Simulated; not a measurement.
System: BaTiO₃, space group P4mm (No. 99).

Starting cell:
```
CELL_PARAMETERS angstrom
3.99980 0.00000 0.00000
0.00000 3.99980 0.00000
0.00000 0.00000 4.01800
ATOMIC_POSITIONS crystal
Ba 0.00000 0.00000 0.00000
Ti 0.50000 0.50000 0.49000
O 0.00000 0.50000 0.51700
O 0.50000 0.00000 0.51700
O 0.50000 0.50000 0.01900
```

Calculation: plane-wave DFT, no spin polarisation; energies at scaled volumes of the given cell, shape and fractions fixed, counted from the fit's minimum, third-order Birch-Murnaghan fit. Level: revPBE.

k mesh 7×7×7; occupations Fermi–Dirac; smearing width 0.05 eV; potentials built-in PAW; wave cutoff 420 eV; density cutoff 1680 eV.

Predict the energy and pressure against volume. The volume takes the values 12.08, 12.34, 12.60, 12.86, 13.11, 13.37, 13.63 Å³/atom.

A third-order Birch–Murnaghan fit gives V0 = 13.30 Å³/atom, B0 = 151 GPa and B′ = 4.5. The energy is 62.51 meV/atom at volume 12.08 Å³/atom and 3.61 meV/atom at 13.63 Å³/atom; the lowest computed point is at volume 13.37 Å³/atom (0.17 meV/atom), in a single well. The pressure falls from 17.98 GPa at volume 12.08 Å³/atom to −3.46 GPa at 13.63 Å³/atom, and changes sign near 13.30 Å³/atom.

```
volume (Å³/atom)  energy (meV/atom)  pressure (GPa)
           12.08              62.51           17.98
           12.34              37.41           13.38
           12.60              19.33            9.25
           12.86               7.47            5.55
           13.11               1.28            2.22
           13.37               0.17           -0.78
           13.63               3.61           -3.46
```

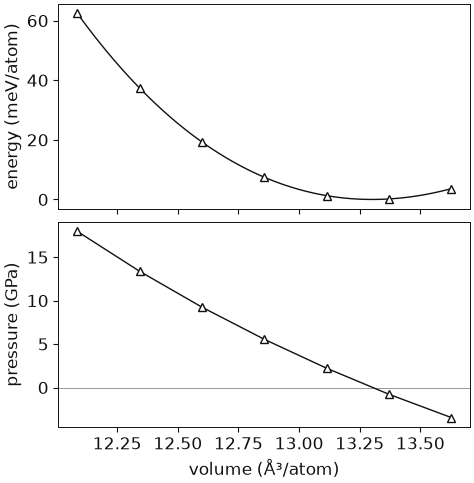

Note: the functional was run on potentials made for another functional; the atomic fractions, and in a volume scan the shape, are frozen while scaling, which makes layered, chain and framework solids too stiff.

The revPBE equation of state behind this (5 atoms in its input) took 46 s on 2 threads of Arm Neoverse N1. The host was shared with other jobs. The program was a development build.
